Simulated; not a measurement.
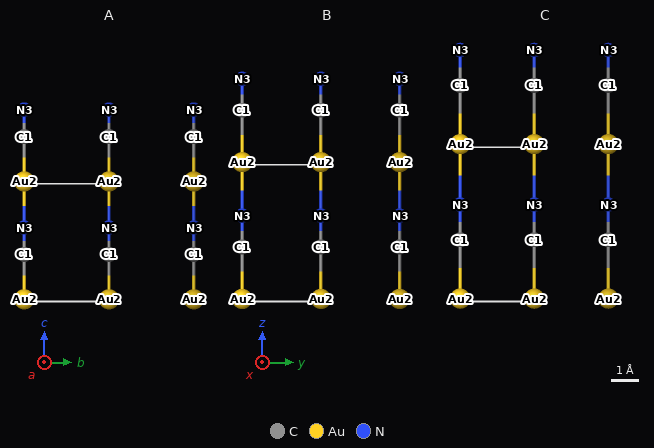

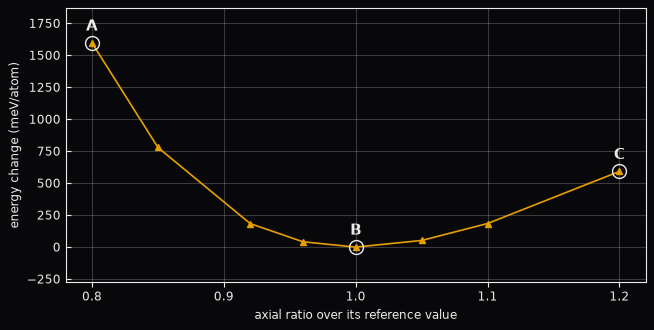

A crystal of AuCN (P6mm): the ratio of the cell's length along z to its lengths across, counted as 1 for the reference, is changed at fixed volume (a c/a path), with the atoms kept at their fractional coordinates. x, y and z are the Cartesian axes of the input. The lettered frames are marked on the plot. The picture is a ball-and-stick view of the cell of the calculation, repeated 1 × 2 × 2 with one cell outlined, seen along the a axis.

Computed with an electronic-structure code, DFT PBE+D3(BJ), scalar-relativistic, plane waves, PAW. (plane-wave cutoff 420 eV; k-point mesh 12 × 12 × 6; occupations gaussian; smearing width 0.05 eV; no spin polarisation). Energies (free energies at the smearing named) are counted from the relaxed crystal.

Read off the main features of the energy profile.

Answer. The lowest computed point lies at the relative ratio 1.00 (0 meV/atom). At the ends of the scan the energy is 1597 meV/atom (0.80) and 592 meV/atom (1.20). The distortion keeps the space group P6mm. At the relative ratio 0.80 the cell of the drawing goes a 3.378 → 3.639 Å, b 3.378 → 3.639 Å, c 5.083 → 4.381 Å.

The computed points:

| axial ratio over its reference value | energy change (meV/atom) |
| --- | --- |
| 0.80 | 1597 |
| 0.85 | 779 |
| 0.92 | 184 |
| 0.96 | 41 |
| 1.00 | 0 |
| 1.05 | 52 |
| 1.10 | 184 |
| 1.20 | 592 |

Time and hardware: 8 of the runs behind this (PBE+D3(BJ) single point; inputs of 3 atoms) took 6.4 to 7.6 s of wall time each (median 7.2 s), on one thread (processor not recorded). The program was a development build.
